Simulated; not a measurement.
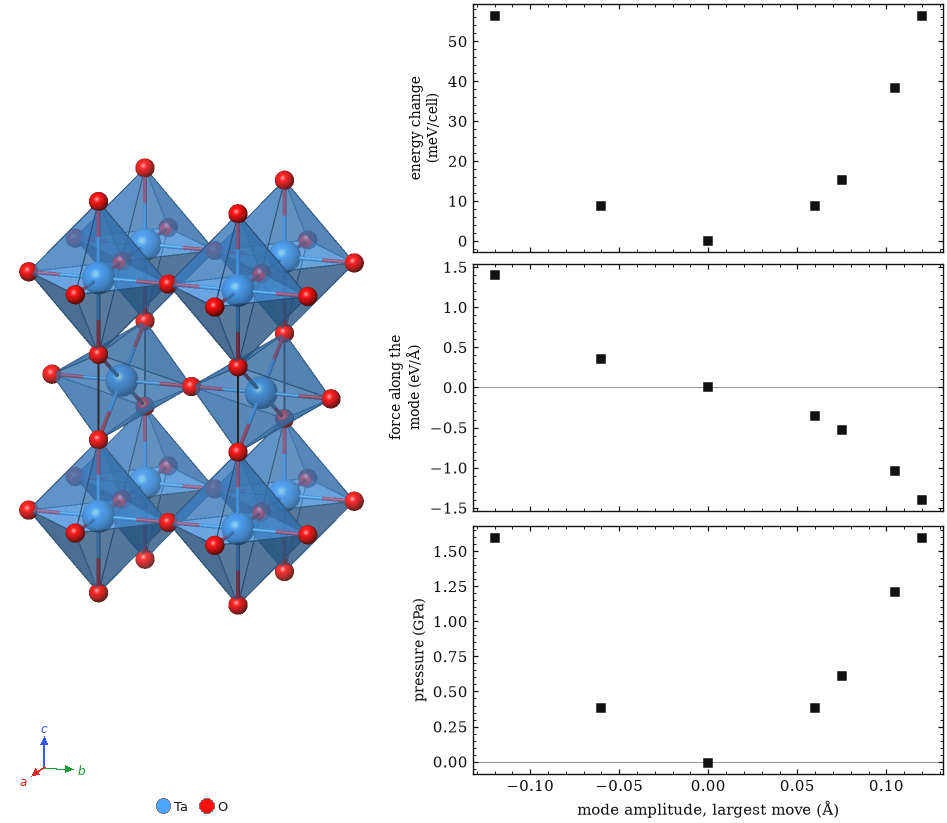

Plotted: energy change, force along the mode and pressure against mode amplitude for Ta₂O₅, space group Pmmm (No. 47). The cell is drawn beside the plot.

Structure:
```xyz
7
Lattice="3.6700 0.0000 0.0000 0.0000 3.8591 0.0000 0.0000 0.0000 6.4335" Properties=species:S:1:pos:R:3 pbc="T T T"
Ta    1.8350    0.0000    3.2167
Ta    0.0000    0.0000    0.0000
O     1.8350    1.9295    3.2167
O     0.0000    0.0000    4.3699
O     0.0000    1.9295    0.0000
O     1.8350    0.0000    0.0000
O     0.0000    0.0000    2.0635
```

Displacement pattern for amplitude 1 (x, y, z for each atom, in the order of the cell):
| atom | x | y | z |
| --- | --- | --- | --- |
| Ta1 | 0.00 | −0.11 | 0.00 |
| Ta2 | 0.00 | −0.10 | 0.00 |
| O3 | 0.00 | 1.00 | 0.00 |
| O4 | 0.00 | 0.81 | 0.00 |
| O5 | 0.00 | 0.07 | 0.00 |
| O6 | 0.00 | −0.34 | 0.00 |
| O7 | 0.00 | 0.81 | 0.00 |

How it was computed, with an electronic-structure code: a normal mode of the cell frozen into a crystal at growing amplitude, by plane-wave density functional theory with PAW datasets, free energies less that of the undisturbed cell, pressure positive in compression; scalar-relativistic. Level: PBEsol, no spin polarisation.

- wave cutoff: 420 eV
- k mesh: 10×10×6
- occupations: Gaussian
- smearing width: 0.03 eV
- k shift: (0, 0, 0) (mesh steps)
- start: relaxed

The points at mode amplitude −0.09, −0.03, 0.06 and 0.12 follow from computed ones by symmetry.

The points at mode amplitude −0.090 Å, −0.030 Å, 0.015 Å, 0.030 Å, 0.045 Å and 0.090 Å are left out of the plot. What values does the calculation give there?

| mode amplitude, largest move (Å) | energy change (meV/cell) | force along the mode (eV/Å) | pressure (GPa) |
| --- | --- | --- | --- |
| −0.090 | 24.7 | 0.76 | 0.884 |
| −0.030 | 1.8 | 0.13 | 0.090 |
| 0.015 | 0.4 | −0.06 | 0.016 |
| 0.030 | 1.8 | −0.13 | 0.090 |
| 0.045 | 4.4 | −0.22 | 0.212 |
| 0.090 | 24.7 | −0.76 | 0.884 |

Timing: 9 of the runs behind this (PBEsol single point; inputs of 7 atoms) took 6.9 to 37 s of wall time each (median 29 s), on 2 threads of Intel Xeon 6975P-C (Granite Rapids) or Intel Xeon Platinum 8259CL (Skylake/Cascade Lake). Launch command: `dft run input.yaml --threads 2 --pin off --max-ram 5120MiB --backend cpu --events-out ev --progress --plain --runs-dir out`. The hosts were shared, and the program was a development build.
